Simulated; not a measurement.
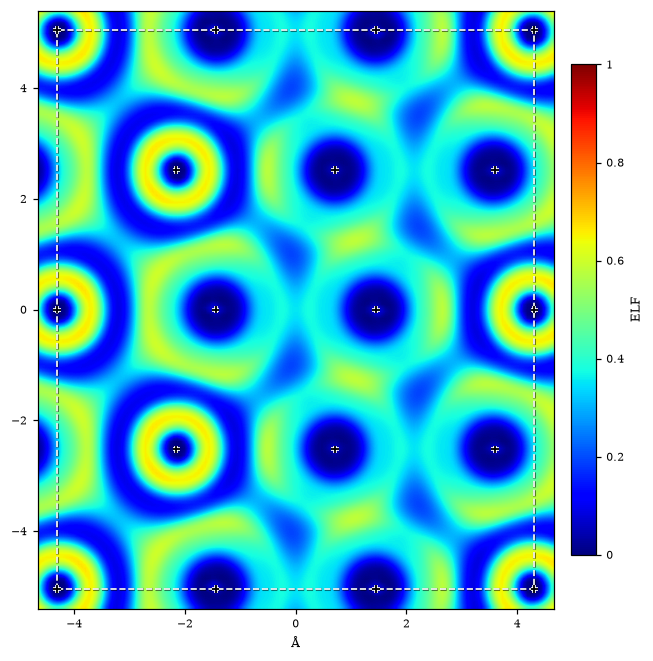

The electron localisation function on a plane through atoms (crosses mark nuclei in the plane).

All numbers below come from DFT r2SCAN, scalar-relativistic, plane waves, PAW.

Candidates:
A. SiNi₂, a = 3.86 Å, b = 3.86 Å, c = 4.90 Å, α = 90.00°, β = 90.00°, γ = 120.00°. Space group P6₃/mmc; computed pressure about 3 GPa in this cell; computed without spin polarisation.
B. TiGe₂, a = 5.03 Å, b = 8.62 Å, c = 8.75 Å, α = 90.00°, β = 90.00°, γ = 90.00°. Space group Fddd; computed without spin polarisation.

Which candidate gave the map?

Answer. Candidate B: TiGe₂ on the (101) plane of the conventional cell, which holds Ti and Ge. Ti–Ge (2.62 Å): the ELF is about 0.40 at the midpoint. Ge–Ge (2.63 Å): the ELF reaches about 0.60 near the midpoint.

Timing: of two timed runs behind this, the shorter needed 7.3 min of wall time and the longer 11 min, on one thread of Arm Neoverse V1 or Intel Xeon at 2.5 GHz (Skylake/Cascade Lake). Shared hosts; development build.
